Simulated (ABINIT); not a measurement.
**Hubbard response calculation of AlCo (part 1 of 3)**

AlCo (Pm-3m, 2 atoms in the cell), computed with Kohn-Sham DFT of a periodic cell, LDA, DFT+U, JTH PAW LDA v2.0, spin-polarised (ABINIT 10.8.3).

The structure derives from a Materials Project entry.

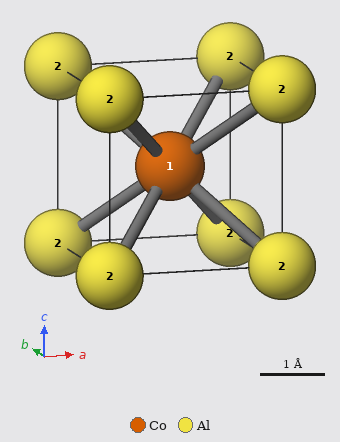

The structure (ball-and-stick view of the cell of the calculation, seen slightly off an axis; atoms are numbered from 1 in the order of the input). An atom can appear more than once, as a periodic image.

**Results in brief**

| quantity | value |
| --- | --- |
| outcome | converged |
| space group (tolerance 0.01 Å) | Pm-3m (221) |
| electrons treated | 20 |
| free energy | −4046.8198 eV |
| gap on the k-point mesh | none (metallic) |
| net moment of the cell | 0.00 μB |
| pressure | −3.44 GPa |
| largest force (length of the vector) | under 0.001 eV/Å |
| hardware | 1 thread of AMD EPYC (Zen 3), 32 GiB of memory available, shared host |

Points of doubt noted for this run: cell small for linear response; cutoff too low for stress; moments collapsed. The k-point mesh is coarse for a cell of this size, so the results may not be converged.

**The input**
```
ndtset 3

pp_dirpath "./"
pseudos "Co.LDA_PW-JTH.xml, Al.LDA_PW-JTH.xml"

acell 3*1.0
rprim
     5.3278999018     0.0000000000     0.0000000000
     0.0000000000     5.3278999018     0.0000000000
     0.0000000000     0.0000000000     5.3278999018
ntypat 2
znucl 27 13
natom 2
typat 1 2
xred
            1/2            1/2            1/2
            0.0            0.0            0.0

ecut 22.0
pawecutdg 44.0

kptopt 2
ngkpt 4 4 4
nshiftk 1
shiftk 0.0 0.0 0.0

ixc 7

nband 15
occopt 3
tsmear 0.2 eV

nsppol 2
spinat
     0.0000000000     0.0000000000     2.0000000000
     0.0000000000     0.0000000000     0.0000000000
nsym 1

usepawu 1
lpawu 2 -1
upawu 0.0 0.0 eV
jpawu 0.0 0.0 eV
dmatpuopt 2

nstep 120
tolvrs 1.0e-9

prteig 0
prtebands 0
prtden 0
prtwf 0

irdwfk 1
macro_uj 4
pawujat 1
pawujv1 -0.1 eV
pawujv2 0.05 eV
pawujv3 0.1 eV
```

**File gs.abi**
```
pp_dirpath "./"
pseudos "Co.LDA_PW-JTH.xml, Al.LDA_PW-JTH.xml"

acell 3*1.0
rprim
     5.3278999018     0.0000000000     0.0000000000
     0.0000000000     5.3278999018     0.0000000000
     0.0000000000     0.0000000000     5.3278999018
ntypat 2
znucl 27 13
natom 2
typat 1 2
xred
            1/2            1/2            1/2
            0.0            0.0            0.0

ecut 22.0
pawecutdg 44.0

kptopt 2
ngkpt 4 4 4
nshiftk 1
shiftk 0.0 0.0 0.0

ixc 7

nband 15
occopt 3
tsmear 0.2 eV

nsppol 2
spinat
     0.0000000000     0.0000000000     2.0000000000
     0.0000000000     0.0000000000     0.0000000000
nsym 1

usepawu 1
lpawu 2 -1
upawu 0.0 0.0 eV
jpawu 0.0 0.0 eV
dmatpuopt 2

nstep 120
tolvrs 1.0e-9

prteig 0
prtebands 0
prtden 0
```

Command:
```bash
abinit gs.abi > log 2>&1
ln -s gso_WFK runi_DS1_WFK
ln -s gso_WFK runi_DS2_WFK
ln -s gso_WFK runi_DS3_WFK
abinit run.abi > log 2>&1
lruj runo_DS1_LRUJ.nc runo_DS2_LRUJ.nc runo_DS3_LRUJ.nc > lruj.log 2>&1
```

**What the program printed**
```
.Version 10.8.3 of ABINIT
 DATASET    1 : space group P1 (#  1); Bravais aP (primitive triclinic)
================================================================================
 Values of the parameters that define the memory need for DATASET  1.
     intxc =       0    ionmov =       0      iscf =      17    lmnmax =      18
     lnmax =       6     mgfft =      24  mpssoang =       3    mqgrid =    3001
     natom =       2  nloc_mem =       2    nspden =       2   nspinor =       1
    nsppol =       2      nsym =       1    n1xccc =       1    ntypat =       2
    occopt =       3   xclevel =       1
       mpw =         758          nfft =       13824          nkpt =          36
 PAW method is used; the additional fine FFT grid is defined by:
   mgfftf=        32    nfftf =     32768
================================================================================
================================================================================

 DATASET    2 : space group P1 (#  1); Bravais aP (primitive triclinic)
================================================================================
 Values of the parameters that define the memory need for DATASET  2.
     intxc =       0    ionmov =       0      iscf =      17    lmnmax =      18
     lnmax =       6     mgfft =      24  mpssoang =       3    mqgrid =    3001
     natom =       2  nloc_mem =       2    nspden =       2   nspinor =       1
    nsppol =       2      nsym =       1    n1xccc =       1    ntypat =       2
    occopt =       3   xclevel =       1
       mpw =         758          nfft =       13824          nkpt =          36
 PAW method is used; the additional fine FFT grid is defined by:
   mgfftf=        32    nfftf =     32768
================================================================================
================================================================================

 DATASET    3 : space group P1 (#  1); Bravais aP (primitive triclinic)
================================================================================
 Values of the parameters that define the memory need for DATASET  3.
     intxc =       0    ionmov =       0      iscf =      17    lmnmax =      18
     lnmax =       6     mgfft =      24  mpssoang =       3    mqgrid =    3001
     natom =       2  nloc_mem =       2    nspden =       2   nspinor =       1
    nsppol =       2      nsym =       1    n1xccc =       1    ntypat =       2
    occopt =       3   xclevel =       1
       mpw =         758          nfft =       13824          nkpt =          36
 PAW method is used; the additional fine FFT grid is defined by:
   mgfftf=        32    nfftf =     32768
================================================================================
================================================================================

--------------------------------------------------------------------------------
------------- Echo of variables that govern the present computation ------------
--------------------------------------------------------------------------------
 -outvars: echo values of preprocessed input variables --------
            acell      1.0000000000E+00  1.0000000000E+00  1.0000000000E+00 Bohr
              amu      5.89332000E+01  2.69815390E+01
         atvshift1      -0.00367   -0.00367   -0.00367   -0.00367   -0.00367
                         0.00367    0.00367    0.00367    0.00367    0.00367
                         0.00000    0.00000    0.00000    0.00000    0.00000
                         0.00000    0.00000    0.00000    0.00000    0.00000
         atvshift2       0.00184    0.00184    0.00184    0.00184    0.00184
                        -0.00184   -0.00184   -0.00184   -0.00184   -0.00184
                         0.00000    0.00000    0.00000    0.00000    0.00000
                         0.00000    0.00000    0.00000    0.00000    0.00000
         atvshift3       0.00367    0.00367    0.00367    0.00367    0.00367
                        -0.00367   -0.00367   -0.00367   -0.00367   -0.00367
                         0.00000    0.00000    0.00000    0.00000    0.00000
                         0.00000    0.00000    0.00000    0.00000    0.00000
           diemix      4.50000000E-01
             ecut      2.20000000E+01 Hartree
           irdwfk           1
              ixc           7
           jdtset        1    2    3
           kptopt           2
         kptrlatt        4    0    0      0    4    0      0    0    4
          kptrlen      2.13115996E+01
            lpawu           2      -1
         macro_uj        4
            natom           2
            nband          15
        natvshift        5
           ndtset           3
            ngfft          24      24      24
          ngfftdg          32      32      32
             nkpt          36
           nspden           2
           nsppol           2
            nstep         120
             nsym           1
           ntypat           2
           occopt           3
        pawecutdg      4.40000000E+01 Hartree
           pawujv1    -3.6749322176E-03 Hartree
           pawujv2     1.8374661088E-03 Hartree
           pawujv3     3.6749322176E-03 Hartree
           prtden           0
        prtebands           0
           prteig           0
            prtwf           0
            rprim      5.3278999018E+00  0.0000000000E+00  0.0000000000E+00
                       0.0000000000E+00  5.3278999018E+00  0.0000000000E+00
                       0.0000000000E+00  0.0000000000E+00  5.3278999018E+00
          spgroup           1
           spinat      0.0000000000E+00  0.0000000000E+00  2.0000000000E+00
                       0.0000000000E+00  0.0000000000E+00  0.0000000000E+00
           tolvrs      1.00000000E-09
           tsmear      7.34986444E-03 Hartree
            typat      1  2
          usepawu           1
           useylm           1
           xangst      1.4097016040E+00  1.4097016040E+00  1.4097016040E+00
                       0.0000000000E+00  0.0000000000E+00  0.0000000000E+00
            xcart      2.6639499509E+00  2.6639499509E+00  2.6639499509E+00
                       0.0000000000E+00  0.0000000000E+00  0.0000000000E+00
             xred      5.0000000000E-01  5.0000000000E-01  5.0000000000E-01
                       0.0000000000E+00  0.0000000000E+00  0.0000000000E+00
            znucl       27.00000   13.00000

================================================================================

 chkinp: Checking input parameters for consistency, jdtset=   1.

 chkinp: Checking input parameters for consistency, jdtset=   2.

 chkinp: Checking input parameters for consistency, jdtset=   3.

================================================================================
== DATASET  1 ==================================================================

--- !DatasetInfo
iteration_state: {dtset: 1, }
dimensions: {natom: 2, nkpt: 36, mband: 15, nsppol: 2, nspinor: 1, nspden: 2, mpw: 758, }
cutoff_energies: {ecut:  22.0, pawecutdg:  44.0, }
electrons: {nelect:   2.00000000E+01, charge:   0.00000000E+00, occopt:   3.00000000E+00, tsmear:   7.34986444E-03, }
meta: {optdriver: 0, ionmov: 0, optcell: 0, iscf: 17, paral_kgb: 0, }
...

 Exchange-correlation functional for the present dataset will be:
  LDA: Perdew-Wang 92 LSD fit to Ceperley-Alder data - ixc=7
  J.P.Perdew and Y.Wang, PRB 45, 13244 (1992)

 Real(R)+Recip(G) space primitive vectors, cartesian coordinates (Bohr,Bohr^-1):
 R(1)=  5.3278999  0.0000000  0.0000000  G(1)=  0.1876912  0.0000000  0.0000000
 R(2)=  0.0000000  5.3278999  0.0000000  G(2)=  0.0000000  0.1876912  0.0000000
 R(3)=  0.0000000  0.0000000  5.3278999  G(3)=  0.0000000  0.0000000  0.1876912
 Unit cell volume ucvol=  1.5124052E+02 bohr^3
 Angles (23,13,12)=  9.00000000E+01  9.00000000E+01  9.00000000E+01 degrees

 Coarse grid specifications (used for wave-functions):

 getcut: wavevector=  0.0000  0.0000  0.0000  ngfft=  24  24  24
         ecut(hartree)=     22.000   => boxcut(ratio)=   2.13343

 Fine grid specifications (used for densities):

 getcut: wavevector=  0.0000  0.0000  0.0000  ngfft=  32  32  32
         ecut(hartree)=     44.000   => boxcut(ratio)=   2.01142

--- Pseudopotential description ------------------------------------------------
- pspini: atom type   1  psp file is ./Co.LDA_PW-JTH.xml
 Pseudopotential format is: paw10
 basis_size (lnmax)=  6 (lmn_size= 18), orbitals=   0   0   1   1   2   2
 Spheres core radius: rc_sph= 2.10903434
 Shapefunction is SIN type: shapef(r)=[sin(pi*r/rshp)/(pi*r/rshp)]**2
 Radius for shape functions =  1.60384542
 Compensation charge density is not taken into account in XC energy/potential

- pspini: atom type   2  psp file is ./Al.LDA_PW-JTH.xml
 Pseudopotential format is: paw10
 basis_size (lnmax)=  4 (lmn_size=  8), orbitals=   0   0   1   1
 Spheres core radius: rc_sph= 1.90363307
 Shapefunction is SIN type: shapef(r)=[sin(pi*r/rshp)/(pi*r/rshp)]**2
 Radius for shape functions =  1.60786206
 Compensation charge density is not taken into account in XC energy/potential

   2.00053591E+02                                ecore*ucvol(ha*bohr**3)
--------------------------------------------------------------------------------

-inwffil : will read wavefunctions from disk file runi_DS1_WFK

 ******************************************
 DFT+U Method used: FLL
 ******************************************

================================================================================

--- !BeginCycle
iteration_state: {dtset: 1, }
solver: {iscf: 17, nstep: 120, nline: 4, wfoptalg: 10, }
tolerances: {tolvrs: 1.00E-09, }
...

     iter   Etot(hartree)      deltaE(h)  residm     nres2   difmagsph maxmagsph
 ETOT  1  -148.71813837539    -1.487E+02 2.972E-04 9.984E-02 1.342E-01 1.342E-01
 ETOT  2  -148.71825638151    -1.180E-04 7.001E-05 9.255E-02 4.427E-02 1.785E-01
 ETOT  3  -148.71845740397    -2.010E-04 3.838E-05 7.388E-02 7.414E-02 2.526E-01
 ETOT  4  -148.71869179384    -2.344E-04 1.542E-03 9.482E-02 3.840E-01 6.366E-01
 ETOT  5  -148.71891869719    -2.269E-04 2.223E-03 1.656E-02 6.142E-02 5.752E-01
 ETOT  6  -148.71870748321     2.112E-04 4.521E-04 3.490E-02 2.547E-01 3.204E-01
 ETOT  7  -148.71892666738    -2.192E-04 1.089E-04 1.363E-02 8.701E-02 4.074E-01
 ETOT  8  -148.71902787358    -1.012E-04 8.665E-05 3.821E-03 6.353E-02 4.710E-01
 ETOT  9  -148.71905896944    -3.110E-05 9.356E-05 5.312E-04 3.658E-02 5.076E-01
 ETOT 10  -148.71906602710    -7.058E-06 2.681E-05 1.287E-05 2.499E-02 5.325E-01
 ETOT 11  -148.71906634504    -3.179E-07 3.999E-05 3.847E-05 2.580E-03 5.300E-01
 ETOT 12  -148.71906642525    -8.022E-08 3.044E-05 7.990E-06 1.735E-03 5.317E-01
 ETOT 13  -148.71906643724    -1.199E-08 4.891E-05 1.908E-07 1.615E-03 5.333E-01
 ETOT 14  -148.71906643981    -2.566E-09 2.386E-05 1.978E-07 5.100E-04 5.328E-01
 ETOT 15  -148.71906644031    -5.005E-10 4.223E-05 1.313E-08 1.888E-04 5.330E-01
 ETOT 16  -148.71906644039    -8.370E-11 2.054E-05 1.405E-09 4.030E-06 5.330E-01
 ETOT 17  -148.71906644040    -4.349E-12 3.542E-05 5.800E-10 1.985E-05 5.330E-01

 At SCF step   17       nres2   =  5.80E-10 < tolvrs=  1.00E-09 =>converged.

 Cartesian components of stress tensor (hartree/bohr^3)
  sigma(1 1)=  8.59887676E-05  sigma(3 2)= -1.55523819E-10
  sigma(2 2)=  8.59892074E-05  sigma(3 1)= -3.96556307E-10
  sigma(3 3)=  8.59887088E-05  sigma(2 1)= -2.07326586E-10

--- !ResultsGS
iteration_state: {dtset: 1, }
comment   : Summary of ground state results
lattice_vectors:
- [  5.3278999,   0.0000000,   0.0000000, ]
- [  0.0000000,   5.3278999,   0.0000000, ]
- [  0.0000000,   0.0000000,   5.3278999, ]
lattice_lengths: [   5.32790,    5.32790,    5.32790, ]
lattice_angles: [ 90.000,  90.000,  90.000, ] # degrees, (23, 13, 12)
lattice_volume:   1.5124052E+02
convergence: {deltae: -4.349E-12, res2:  5.800E-10, residm:  3.542E-05, diffor: null, }
etotal    :  -1.48719066E+02
entropy   :   0.00000000E+00
fermie    :   4.90838743E-01
cartesian_stress_tensor: # hartree/bohr^3
- [  8.59887676E-05,  -2.07326586E-10,  -3.96556307E-10, ]
- [ -2.07326586E-10,   8.59892074E-05,  -1.55523819E-10, ]
- [ -3.96556307E-10,  -1.55523819E-10,   8.59887088E-05, ]
pressure_GPa:  -2.5299E+00
xred      :
- [  5.0000E-01,   5.0000E-01,   5.0000E-01, Co]
- [  0.0000E+00,   0.0000E+00,   0.0000E+00, Al]
cartesian_forces: # hartree/bohr
- [  6.21301250E-09,  -2.03544948E-10,  -4.51695433E-09, ]
- [ -6.21301250E-09,   2.03544948E-10,   4.51695433E-09, ]
force_length_stats: {min:   7.68412853E-09, max:   7.68412853E-09, mean:   7.68412853E-09, }
...

 Integrated electronic and magnetization densities in atomic spheres:
 ------------------------------------------------------------------------------------------------------------
 Radius=ratsph(iatom), smearing ratsm=  0.0000. Diff(up-dn)=approximate z local magnetic moment.
    Atom    Radius    up_density   dn_density  Total(up+dn)  Diff(up-dn)
    1 Co   2.10903     8.119329     7.586318     15.705647     0.533011
    2 Al   1.90363     0.425150     0.442643      0.867794    -0.017493
```
